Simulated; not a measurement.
NbMo$_{11}$Te$_{24}$ (charge −1): single-point calculation (part 2 of 2)

Continued. System: NbMo$_{11}$Te$_{24}$ (defect cell, 36 atoms in the cell, total charge −1). Method: DFT PBE, scalar-relativistic, plane waves, PAW, spin-polarised; cutoff 420 eV, 2×1×1 k-mesh, Gaussian smearing of 0.05 eV, collinear spins. The structure derives from a Materials Project entry.

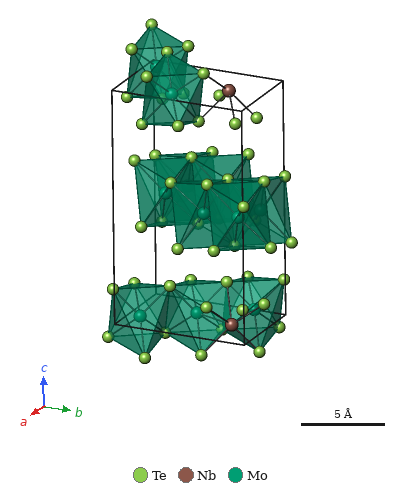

The input geometry (polyhedral view of the cell of the calculation, seen slightly off an axis; polyhedra are completed across the faces of the cell). An atom can appear more than once, as a periodic image.

## Output, continued
```
--- Forces (eV/Å), atoms counted from 1 ---
  atom   1  Te    -0.13765652     0.00464445     0.07492851
  atom   2  Te    -0.09274147     0.01888488     0.06212791
  atom   3  Te    -0.08507877     0.00817134     0.05055773
  atom   4  Te     0.10349013     0.00143405    -0.05727950
  atom   5  Te     0.10169315    -0.00003038    -0.05479531
  atom   6  Te     0.11656334    -0.00848471    -0.08281897
  atom   7  Te     0.08295139     0.02106969     0.06959778
  atom   8  Te     0.08555673    -0.00695440     0.06414300
  atom   9  Te     0.08625358    -0.00451912     0.05249396
  atom  10  Te    -0.07940091    -0.00226952    -0.06431881
  atom  11  Te    -0.10609702     0.01004540    -0.06634273
  atom  12  Te    -0.08701198    -0.00580155    -0.06062650
  atom  13  Te     0.04782527    -0.00975177    -0.00696110
  atom  14  Te     0.04714713    -0.01017227    -0.00463649
  atom  15  Te     0.04539153    -0.01124051    -0.00771644
  atom  16  Te    -0.04766668     0.01289992     0.00729407
  atom  17  Te    -0.04594419     0.01041863     0.00653767
  atom  18  Te    -0.04791509     0.00858242     0.00773760
  atom  19  Te    -0.03585889     0.02233327     0.01488808
  atom  20  Te    -0.03250756     0.02722503     0.01696770
  atom  21  Te    -0.03327449     0.02203738     0.01670459
  atom  22  Te     0.03524990    -0.02201717    -0.01463206
  atom  23  Te     0.03432180    -0.02244781    -0.01846408
  atom  24  Te     0.03612646    -0.02726750    -0.01601203
  atom  25  Nb     0.01585956    -0.00675732     0.04742109
  atom  26  Mo    -0.02667253     0.00609025     0.10947103
  atom  27  Mo    -0.02926033    -0.01514152     0.09871654
  atom  28  Mo     0.02365472    -0.02892640    -0.07605430
  atom  29  Mo     0.00040217    -0.03712506    -0.07216031
  atom  30  Mo     0.02905339     0.04586467    -0.09211793
  atom  31  Mo     0.03616154    -0.07925346     0.09435097
  atom  32  Mo     0.03543936    -0.06041387     0.09267689
  atom  33  Mo     0.02817256    -0.05433594     0.08817816
  atom  34  Mo    -0.03739274     0.05818298    -0.09034652
  atom  35  Mo    -0.03543304     0.07284023    -0.09487343
  atom  36  Mo    -0.03134619     0.06215154    -0.09455646
  max |Σ_I F_I| component: 8.03e-5 eV/Å
--- Band table (eV) ---
  k-point 0 ↑: bands = ["-50.0640", "-50.0448", "-50.0439", "-50.0127", "-50.0117", "-50.0000", "-49.9440", "-49.8907", "-49.8823", "-49.8259", ... 122 levels left out ..., "-24.3201", "-24.3201", "-24.3168", "-24.3163", "-24.2976", "-24.2284", "-24.1991", "-24.1914", "-24.1709", "-24.1418", "-24.1260", "-24.1254", "-24.0956", "-24.0905", "-24.0897", "-24.0535", "-24.0322", "-24.0137", "-23.9778", "-23.9729", "-23.9718", "-23.9680", "-23.9558", "-23.9258", "-23.9184", "-23.8928", "-23.8921", "-23.8800", "-23.8709",
      "-23.8350", "-23.7829", "-23.7327", "-23.7312", "-19.9012", "-19.8744", "-19.7524", "-1.7881", "-1.5715", "-0.8841", "-0.6133", "-0.4437", "-0.4405", "-0.2624", "-0.2245", "-0.0702", "-0.0656", "-0.0384", "0.0779", "0.0879", "0.1049", "0.1280", "0.1454", "0.1965", "0.2701", "0.2890", "0.3660", "0.5516", "0.5528", "0.6754", "0.7014", "5.4316", "5.6522", "5.7522", "5.9628", "5.9632", "6.0769", "6.1929", "6.3045", "6.4133",
      "6.4194", "6.5482", "6.5661", "6.5817", "6.5929", "6.6468", "6.6586", "6.7884", "6.9011", "6.9578", "6.9618", "7.0287", "7.1119", "7.1137", "7.1746", "7.2381", "7.2897", "7.4763", "7.5245", "7.5802", "7.5853", "7.8799", "7.9337", "7.9660", "7.9666", "7.9697", "8.1291", "8.1320", "8.2147", "8.2515", "8.3366", "8.3510", "8.5564", "8.6574", "8.6871", "8.7518", "8.7714", "8.7802", "8.7983", "8.9069",
      "8.9283", "8.9837", "9.2118", "9.2584", "9.2721", "9.2782", "9.2876", "9.4041", "9.4388", "9.4529", "9.5238", "9.5654", "9.6065", "9.6716", "9.6769", "9.7214", "9.7513", "9.7603", "9.8567", "9.8994", "9.9516", "9.9901", "10.0172", "10.0374", "10.0626", "10.1553", "10.2140", "10.2553", "10.4228", "10.4429", "10.6682", "10.7243", "10.8926", "11.0491", "11.3161", "11.5582", "11.5795", "11.7477", "11.7666", "11.8671",
      "12.0197", "12.0424", "12.0496", "12.1365", "12.1786", "12.3674", "12.3809", "12.3932", "12.4002", "12.5449", "12.6008", "12.7091", "12.7620", "12.7629", "12.8797", "12.9330", "12.9856", "13.0725", "13.1369", "13.1598", "13.1833", "13.2970", "13.3024", "13.3363", "13.4585", "13.5262", "13.5327", "13.5835", "13.6529", "13.8017", "13.8772", "14.0574", "14.0624", "14.0777", "14.1850", "14.1983", "14.2207", "14.2512", "14.2803", "14.3444",
      "14.4760", "14.5486", "14.7135", "15.6367", "15.6849", "15.8725", "15.9765", "15.9904", "16.2938", "16.3022", "16.4494"]
  k-point 1 ↑: bands = ["-50.0593", "-50.0575", "-50.0297", "-50.0243", "-50.0041", "-50.0021", "-49.9439", "-49.8908", "-49.8822", "-49.8260", ... 122 levels left out ..., "-24.3388", "-24.3322", "-24.2904", "-24.2896", "-24.2611", "-24.2596", "-24.2005", "-24.1843", "-24.1575", "-24.1559", "-24.1226", "-24.1041", "-24.1041", "-24.0981", "-24.0748", "-24.0738", "-24.0316", "-24.0007", "-23.9991", "-23.9751", "-23.9691", "-23.9489", "-23.9472", "-23.9318", "-23.9233", "-23.9230", "-23.8813", "-23.8796", "-23.8767",
      "-23.8408", "-23.7853", "-23.7388", "-23.7330", "-19.9012", "-19.8747", "-19.7530", "-1.1835", "-1.1722", "-1.0048", "-0.9340", "-0.5393", "-0.5205", "-0.4219", "-0.4143", "-0.3485", "-0.2757", "-0.1974", "-0.1700", "0.1847", "0.1878", "0.2019", "0.2103", "0.3207", "0.3479", "0.3809", "0.4183", "0.4519", "0.4656", "0.5948", "0.6196", "5.9800", "5.9944", "6.1535", "6.1547", "6.2789", "6.3246", "6.3749", "6.3878", "6.4224",
      "6.4481", "6.5625", "6.5731", "6.5836", "6.5890", "6.7191", "6.8230", "6.9803", "6.9838", "7.0928", "7.1139", "7.2431", "7.2524", "7.2865", "7.3103", "7.3947", "7.4147", "7.4344", "7.4878", "7.6664", "7.6791", "7.8457", "7.8660", "7.9947", "8.0099", "8.2729", "8.2827", "8.2871", "8.3571", "8.4131", "8.4514", "8.4607", "8.4649", "8.5278", "8.5558", "8.5719", "8.6299", "8.6418", "8.6694", "8.6878",
      "8.7214", "8.8429", "8.9199", "9.0560", "9.0568", "9.2284", "9.2734", "9.3622", "9.3838", "9.4515", "9.4535", "9.4630", "9.4675", "9.5188", "9.5566", "9.6023", "9.6215", "9.6570", "9.6723", "9.7264", "9.7431", "9.7725", "9.7959", "9.8955", "9.9833", "10.0573", "10.0758", "10.1105", "10.1747", "10.3034", "10.4080", "10.4575", "10.4653", "10.7369", "10.7677", "11.3421", "11.3435", "11.5349", "11.6007", "11.8249",
      "11.8303", "11.9496", "12.0970", "12.1191", "12.1424", "12.2759", "12.3489", "12.3680", "12.4493", "12.5373", "12.5397", "12.5687", "12.5994", "12.6183", "12.7195", "12.7636", "12.8105", "12.8561", "12.9168", "12.9651", "13.0021", "13.1362", "13.1482", "13.2548", "13.2957", "13.3572", "13.3951", "13.4033", "13.4608", "13.4842", "13.5503", "13.6537", "13.7201", "13.7865", "13.8270", "14.3917", "14.4231", "14.4384", "14.4636", "14.5125",
      "14.5698", "14.7102", "14.7975", "16.1640", "16.1714", "16.2568", "16.2771", "16.4608", "16.4802", "16.7356", "16.7524"]
  k-point 0 ↓: bands = ["-50.0640", "-50.0448", "-50.0439", "-50.0127", "-50.0117", "-50.0000", "-49.9440", "-49.8907", "-49.8823", "-49.8259", ... 122 levels left out ..., "-24.3201", "-24.3201", "-24.3168", "-24.3163", "-24.2976", "-24.2284", "-24.1991", "-24.1914", "-24.1710", "-24.1418", "-24.1260", "-24.1254", "-24.0956", "-24.0905", "-24.0897", "-24.0535", "-24.0322", "-24.0137", "-23.9778", "-23.9729", "-23.9718", "-23.9680", "-23.9558", "-23.9258", "-23.9184", "-23.8928", "-23.8921", "-23.8800", "-23.8709",
      "-23.8350", "-23.7829", "-23.7327", "-23.7312", "-19.9012", "-19.8744", "-19.7524", "-1.7881", "-1.5715", "-0.8841", "-0.6133", "-0.4437", "-0.4405", "-0.2624", "-0.2245", "-0.0702", "-0.0656", "-0.0384", "0.0779", "0.0879", "0.1048", "0.1280", "0.1454", "0.1965", "0.2701", "0.2890", "0.3659", "0.5516", "0.5528", "0.6754", "0.7014", "5.4316", "5.6522", "5.7522", "5.9628", "5.9632", "6.0769", "6.1929", "6.3045", "6.4133",
      "6.4194", "6.5482", "6.5661", "6.5817", "6.5929", "6.6468", "6.6586", "6.7884", "6.9011", "6.9578", "6.9618", "7.0287", "7.1119", "7.1137", "7.1746", "7.2381", "7.2897", "7.4763", "7.5245", "7.5802", "7.5853", "7.8799", "7.9337", "7.9660", "7.9666", "7.9697", "8.1291", "8.1320", "8.2147", "8.2515", "8.3366", "8.3510", "8.5564", "8.6574", "8.6871", "8.7518", "8.7714", "8.7802", "8.7983", "8.9069",
      "8.9283", "8.9837", "9.2118", "9.2584", "9.2721", "9.2782", "9.2876", "9.4041", "9.4388", "9.4529", "9.5238", "9.5653", "9.6065", "9.6716", "9.6769", "9.7214", "9.7513", "9.7603", "9.8567", "9.8994", "9.9516", "9.9901", "10.0172", "10.0374", "10.0626", "10.1553", "10.2140", "10.2553", "10.4228", "10.4429", "10.6682", "10.7243", "10.8926", "11.0491", "11.3161", "11.5582", "11.5795", "11.7477", "11.7666", "11.8671",
      "12.0197", "12.0424", "12.0496", "12.1365", "12.1786", "12.3674", "12.3809", "12.3932", "12.4002", "12.5449", "12.6008", "12.7091", "12.7620", "12.7629", "12.8797", "12.9330", "12.9856", "13.0725", "13.1369", "13.1598", "13.1832", "13.2970", "13.3024", "13.3363", "13.4585", "13.5262", "13.5327", "13.5835", "13.6529", "13.8017", "13.8772", "14.0574", "14.0624", "14.0777", "14.1850", "14.1983", "14.2207", "14.2512", "14.2803", "14.3444",
      "14.4760", "14.5486", "14.7135", "15.6367", "15.6849", "15.8725", "15.9765", "15.9904", "16.2938", "16.3022", "16.4494"]
  k-point 1 ↓: bands = ["-50.0593", "-50.0575", "-50.0297", "-50.0243", "-50.0041", "-50.0021", "-49.9439", "-49.8908", "-49.8822", "-49.8260", ... 122 levels left out ..., "-24.3388", "-24.3322", "-24.2904", "-24.2896", "-24.2611", "-24.2596", "-24.2005", "-24.1843", "-24.1575", "-24.1559", "-24.1226", "-24.1041", "-24.1041", "-24.0981", "-24.0748", "-24.0738", "-24.0316", "-24.0007", "-23.9991", "-23.9751", "-23.9691", "-23.9489", "-23.9472", "-23.9318", "-23.9233", "-23.9230", "-23.8813", "-23.8796", "-23.8767",
      "-23.8408", "-23.7853", "-23.7388", "-23.7330", "-19.9012", "-19.8747", "-19.7530", "-1.1835", "-1.1722", "-1.0048", "-0.9340", "-0.5393", "-0.5205", "-0.4219", "-0.4143", "-0.3486", "-0.2757", "-0.1974", "-0.1700", "0.1847", "0.1878", "0.2019", "0.2103", "0.3206", "0.3479", "0.3808", "0.4183", "0.4519", "0.4656", "0.5948", "0.6196", "5.9800", "5.9944", "6.1535", "6.1547", "6.2789", "6.3246", "6.3749", "6.3878", "6.4224",
      "6.4481", "6.5625", "6.5731", "6.5836", "6.5890", "6.7191", "6.8230", "6.9803", "6.9838", "7.0928", "7.1139", "7.2431", "7.2524", "7.2865", "7.3103", "7.3947", "7.4147", "7.4344", "7.4878", "7.6664", "7.6791", "7.8457", "7.8660", "7.9947", "8.0099", "8.2729", "8.2827", "8.2871", "8.3571", "8.4131", "8.4514", "8.4607", "8.4649", "8.5278", "8.5558", "8.5719", "8.6299", "8.6418", "8.6694", "8.6878",
      "8.7214", "8.8429", "8.9199", "9.0560", "9.0568", "9.2284", "9.2734", "9.3622", "9.3838", "9.4515", "9.4535", "9.4630", "9.4675", "9.5188", "9.5565", "9.6023", "9.6215", "9.6570", "9.6723", "9.7264", "9.7431", "9.7725", "9.7959", "9.8955", "9.9833", "10.0573", "10.0758", "10.1105", "10.1747", "10.3034", "10.4080", "10.4575", "10.4653", "10.7369", "10.7677", "11.3421", "11.3435", "11.5349", "11.6007", "11.8249",
      "11.8303", "11.9496", "12.0970", "12.1191", "12.1424", "12.2759", "12.3489", "12.3680", "12.4493", "12.5373", "12.5397", "12.5687", "12.5994", "12.6183", "12.7195", "12.7636", "12.8105", "12.8561", "12.9168", "12.9651", "13.0021", "13.1362", "13.1482", "13.2548", "13.2957", "13.3572", "13.3951", "13.4033", "13.4608", "13.4842", "13.5503", "13.6537", "13.7201", "13.7865", "13.8270", "14.3917", "14.4231", "14.4384", "14.4636", "14.5125",
      "14.5698", "14.7102", "14.7975", "16.1640", "16.1714", "16.2568", "16.2771", "16.4608", "16.4802", "16.7356", "16.7524"]
--- Löwdin populations: 36 sites ---
  site symbol       q [e]    m [muB]
     0     Te     16.0039    -0.0000
     1     Te     15.9856    -0.0000
     2     Te     15.9810    -0.0000
     3     Te     16.0146    -0.0000
     4     Te     16.0001    -0.0000
     5     Te     15.9828    -0.0000
     6     Te     15.9388    -0.0000
     7     Te     15.9466    -0.0000
     8     Te     15.8932    -0.0000
     9     Te     15.9092    -0.0000
    10     Te     15.9437    -0.0000
    11     Te     15.9004    -0.0000
    12     Te     15.9061    -0.0000
    13     Te     15.9082    -0.0000
    14     Te     15.9065    -0.0000
    15     Te     15.9078    -0.0000
    16     Te     15.9031    -0.0000
    17     Te     15.9068    -0.0000
    18     Te     15.9895    -0.0000
    19     Te     15.9860    -0.0000
    20     Te     15.9848    -0.0000
    21     Te     15.9892    -0.0000
    22     Te     15.9885    -0.0000
    23     Te     15.9905    -0.0000
    24     Nb     13.0079    -0.0000
    25     Mo     13.9910    -0.0000
    26     Mo     13.9891    -0.0000
    27     Mo     13.9977    -0.0000
    28     Mo     13.9965    -0.0000
    29     Mo     13.9898    -0.0000
    30     Mo     13.9858    -0.0000
    31     Mo     13.9862    -0.0000
    32     Mo     13.9869    -0.0000
    33     Mo     13.9857    -0.0000
    34     Mo     13.9855    -0.0000
    35     Mo     13.9858    -0.0000
  spilling = 0.004067 (of n_electrons = 552.000000)
--- Bader charges: 36 sites ---
  site symbol  charge [e]  shift [e]    m [muB]
     0     Te     -0.3965     0.0001     0.0000
     1     Te     -0.3342     0.0001     0.0000
     2     Te     -0.3272     0.0001     0.0000
     3     Te     -0.4003     0.0001     0.0000
     4     Te     -0.3897     0.0001     0.0000
     5     Te     -0.3222     0.0001     0.0000
     6     Te     -0.3921     0.0004     0.0000
     7     Te     -0.3971     0.0004     0.0000
     8     Te     -0.2981     0.0004     0.0000
     9     Te     -0.3138     0.0004     0.0000
    10     Te     -0.3887     0.0004     0.0000
    11     Te     -0.3067     0.0004     0.0000
    12     Te     -0.3068     0.0004     0.0000
    13     Te     -0.3089     0.0004     0.0000
    14     Te     -0.3070     0.0004     0.0000
    15     Te     -0.3085     0.0004     0.0000
    16     Te     -0.3041     0.0004     0.0000
    17     Te     -0.3075     0.0004     0.0000
    18     Te     -0.3327     0.0001     0.0000
    19     Te     -0.3302     0.0001     0.0000
    20     Te     -0.3291     0.0001     0.0000
    21     Te     -0.3329     0.0001     0.0000
    22     Te     -0.3321     0.0001     0.0000
    23     Te     -0.3338     0.0001     0.0000
    24     Nb      1.0197     0.0005     0.0000
    25     Mo      0.5491     0.0005     0.0000
    26     Mo      0.5513     0.0005     0.0000
    27     Mo      0.5062     0.0005     0.0000
    28     Mo      0.5077     0.0005     0.0000
    29     Mo      0.5602     0.0005     0.0000
    30     Mo      0.5681     0.0005     0.0000
    31     Mo      0.5679     0.0005     0.0000
    32     Mo      0.5667     0.0005     0.0000
    33     Mo      0.5682     0.0005     0.0000
    34     Mo      0.5680     0.0005     0.0000
    35     Mo      0.5675     0.0005     0.0000
  estimated error of the sums over rays = 8.2e-4 e
```

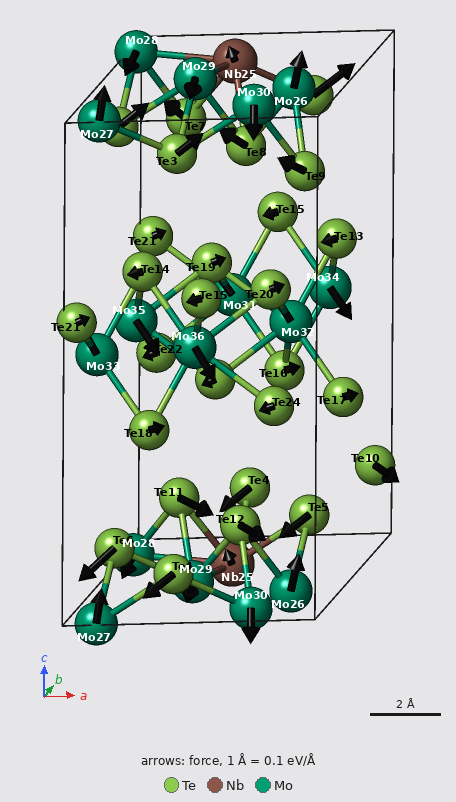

Forces on the atoms as black arrows (ball-and-stick view of the cell of the calculation, seen slightly off an axis; atoms are numbered from 1 in the order of the input). The largest act on Te1 (0.16 eV/Å); Te6 (0.14 eV/Å); Mo31 (0.13 eV/Å); Te11 (0.13 eV/Å), among others. 

The run behind this (36 atoms in its input) took 2.1 min of wall time on 8 threads of Arm Neoverse N1, with a peak memory of 4.9 GiB. Launch command: `dft run input.yaml --threads 8 --pin off --max-ram 16384MiB --backend cpu --events-out ev --progress --plain --runs-dir out`. The host was shared, and the program was a development build.
